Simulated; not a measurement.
## Electronic structure of FeCo in real space

The calculation's input:

```
crystal:
  lattice:
    - [2.8448778431, 0.0, 0.0]
    - [0.0, 2.8448778431, 0.0]
    - [0.0, 0.0, 2.8448778431]
  atoms:
    - { symbol: Fe, position: [0.5, 0.5, 0.5], spin: 3.09 }
    - { symbol: Co, position: [0.0, 0.0, 0.0], spin: 2.02 }
basis:
  ecutwfc: 420
kpoints:
  mp_grid: { grid: [14, 14, 14] }
hamiltonian:
  xc: pbe
  dispersion: d3bj
scf:
  occupations: { method: gaussian, width: 0.1 }
output:
  forces: true
  stress: true
  eigenvalues: true
  populations: true
  write_density: true
  write_potential: true
  elf: true
  volumetric_format: npy
magnetization:
  spin_polarized: true
relax:
  adjacent_minimum: "off"
  f_tol: 0.005
  max_steps: 50
  cell: { stress_tol: 0.05 }
```

Launched as:

```sh
dft run input.yaml --threads 1 --pin off --max-ram 2560MiB --backend cpu --events-out ev --progress --plain --runs-dir out
```

Below, planes, directions and counts refer to the conventional cell (a = 2.82 Å, b = 2.82 Å, c = 2.82 Å, α = 90.00°, β = 90.00°, γ = 90.00°).

The fields are those of the relaxed geometry.

Space group Pm-3m; spin-polarised.

Theory: DFT PBE+D3(BJ), scalar-relativistic, plane waves, PAW.

Core electrons are frozen (PAW), and the valence fields are smoothed inside the atomic spheres.

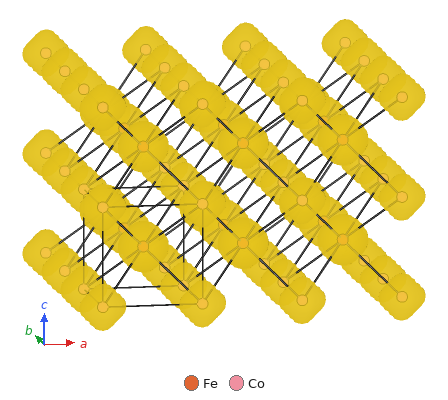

Figure 1. Isosurface of the spin density at +0.5 e/Å³ (yellow), seen slightly off an axis. Sticks mark near contacts.

Which atoms carry the moments, and with what signs?

The largest spin moments sit on Fe: +2.8 μB; Co: +1.8 μB in one cell of 2 atoms: parallel main moments (a ferromagnetic arrangement) in this solution. The cell of the calculation (2 atoms) carries 4.5 μB of net spin moment.

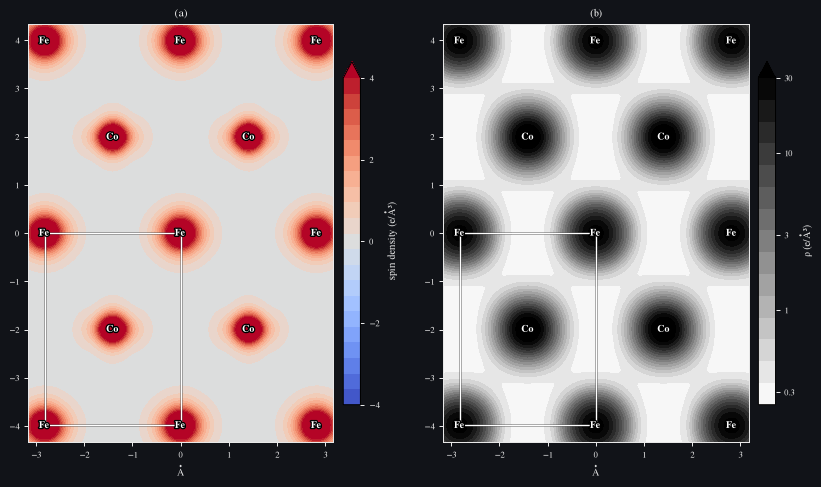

Figure 2. (a) spin density (up minus down); (b) valence electron density on the (011̄) plane of the conventional cell.

Interpret the plot.

- The section cuts through Fe and Co sites.
- Fe–Co (2.44 Å): the density is about 0.36 e/Å³ at the midpoint.
- Between the atoms the lowest density in this plane is 0.25 e/Å³.

Does the calculation give a band gap?

It is gapless in this calculation (a metal or semimetal).

The PBE+D3(BJ) cell relaxation behind this (2 atoms in its input) took 31 s (wall time) on one thread of Intel Xeon 6975P-C (Granite Rapids), with a peak memory of 0.47 GiB. The host was shared, so the time is rough. The program was a development build.
